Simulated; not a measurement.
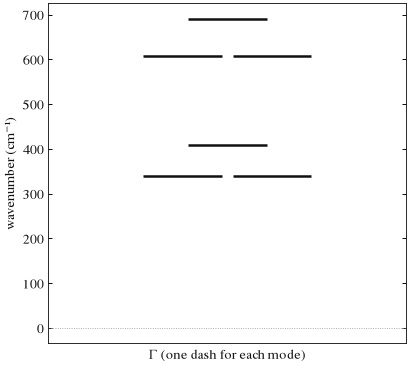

The picture above shows the zone-centre optical phonon frequencies (the three acoustic modes are left out) for MgB₂, space group P6/mmm (No. 191).

Starting cell:
```xyz
3
Lattice="3.0642 0.0000 0.0000 -1.5321 2.6537 0.0000 0.0000 0.0000 3.4985" Properties=species:S:1:pos:R:3 pbc="T T T"
Mg    0.0000    0.0000    0.0000
B     0.0000    1.7691    1.7492
B     1.5321    0.8846    1.7492
```

Method: harmonic phonon frequencies at the zone centre with atoms at rest in the given cell, without the long-range term of polar modes, the three translations left out, imaginary frequencies are negative; plane waves with PAW datasets, Γ-centred k mesh. Level: PBEsol, no spin polarisation.

- wave cutoff: 420 eV
- k mesh: 15×15×12
- occupations: Fermi–Dirac
- smearing width: 0.15 eV
- pressure: 0 GPa
- phonon method: linear response

Are there unstable modes?

No frequency is imaginary, so the structure is stable to these displacements (zone-boundary modes weren't tested here).

What is the highest frequency?

The highest mode lies at 691.1 cm⁻¹.

Keep in mind: metal sensitive to the k mesh.

The computed values:

```json
{"frequency (cm⁻¹)": "340.3"}
{"frequency (cm⁻¹)": "340.3"}
{"frequency (cm⁻¹)": "408.4"}
{"frequency (cm⁻¹)": "607.3"}
{"frequency (cm⁻¹)": "607.3"}
{"frequency (cm⁻¹)": "691.1"}
```

Timing: the PBEsol phonon run behind this took 43 s on one thread of Arm Neoverse V2, with a peak memory of 0.7 GiB. Launch command: `dft run input.yaml --threads 1 --pin off --max-ram 4096MiB --backend cpu --events-out ev --progress --plain --runs-dir out`. The host was shared with other jobs. The program was a development build.
